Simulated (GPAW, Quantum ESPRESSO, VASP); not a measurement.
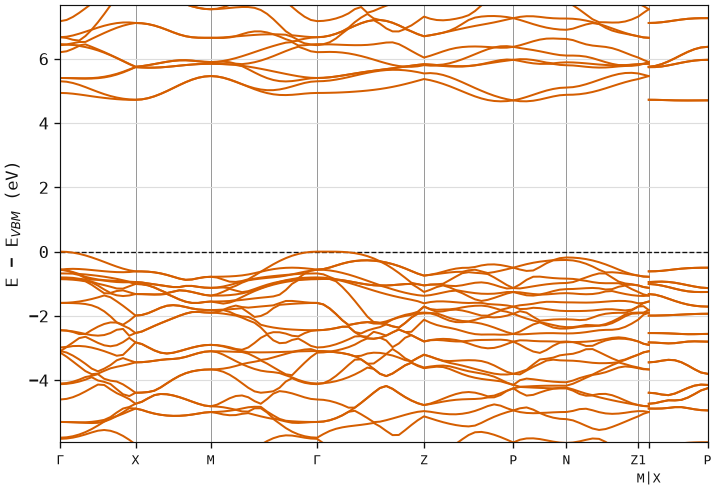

Band structure. Energies are counted from the top of the valence band.

Which system does the plot belong to?
A. CdI2-type TaS2, space group P-3m1 (No. 164), 3 atoms in the cell (a = 3.350 Å, c = 5.860 Å (hexagonal axes)); PBE+SOC
B. zincblende AlP, space group F-43m (No. 216), 2 atoms in the primitive cell (cubic a = 5.451 Å); HSE06
C. ZrSiO4, space group I4_1/amd (No. 141), 12 atoms in the primitive cell (a = 6.607 Å, c = 5.982 Å (tetragonal axes)); PBEsol

Answer. C. The bands leave a gap. The gap along this path is 4.68 eV and indirect, from the valence-band top at Γ to the conduction-band bottom between Z and P; the smallest direct gap is 4.94 eV, at Γ. At P the lowest conduction band lies only 0.03 eV higher. The top valence level at Γ is a single band, not degenerate (spin aside). The top valence band spans 0.9 eV and the lowest conduction band 0.8 eV. A body-centred tetragonal lattice: the path Γ–X–M–Γ–Z–P–N–Z1–M|X–P runs through the special points of its Brillouin zone.

Level of theory: PBEsol, PseudoDojo 0.4.1 SR PBEsol standard, no spin polarisation, no spin-orbit coupling, 4×4×4 k mesh, 1143 eV cutoff; code Quantum ESPRESSO.

LDA, GGA and most meta-GGA functionals understate gaps. In reduced coordinates of the cell that was run, X is (0, 0, 0.5), M is (−0.5, 0.5, 0.5), Z is (0.455, 0.455, −0.455), P is (0.25, 0.25, 0.25), N is (0, 0.5, 0) and Z1 is (−0.455, 0.545, 0.455).

Wall-clock times: Quantum ESPRESSO (12 atoms), 35 min on one thread of Arm Neoverse V1. The hosts were shared with other jobs. The version of Quantum ESPRESSO was 7.5.
